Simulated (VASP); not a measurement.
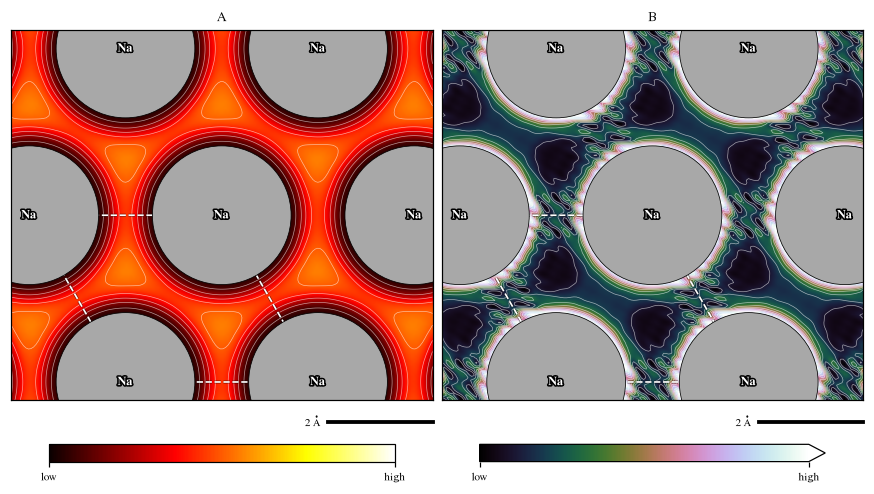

Na: 2 fields on the (001) plane of the conventional cell, with unlabelled colour scales. Grey discs cover the atomic cores.

Space group P6₃/mmc; a cell that goes back to a database of computed crystals (as listed there, or changed since), not necessarily the ambient phase.

Method: Kohn-Sham DFT of a periodic cell, PBE, VASP PAW PBE potentials, recommended in VASP 6.6.1.

Question: Match the panels to the quantities (electron localisation function and valence pseudo-density).

Answer: Panel A: electron localisation function. Panel B: valence pseudo-density. From the grid: Na–Na (3.70 Å): ρ at the midpoint is about 0.03 e/Å³; the ELF is about 0.45 at the midpoint.

The PBE single point behind this (4 atoms in its input) took 77 s of wall time on one MPI rank of AMD EPYC 7571. Command: `mpirun -np 1 vasp_std > vasp.out`. The host was shared with other jobs, which can slow a run.
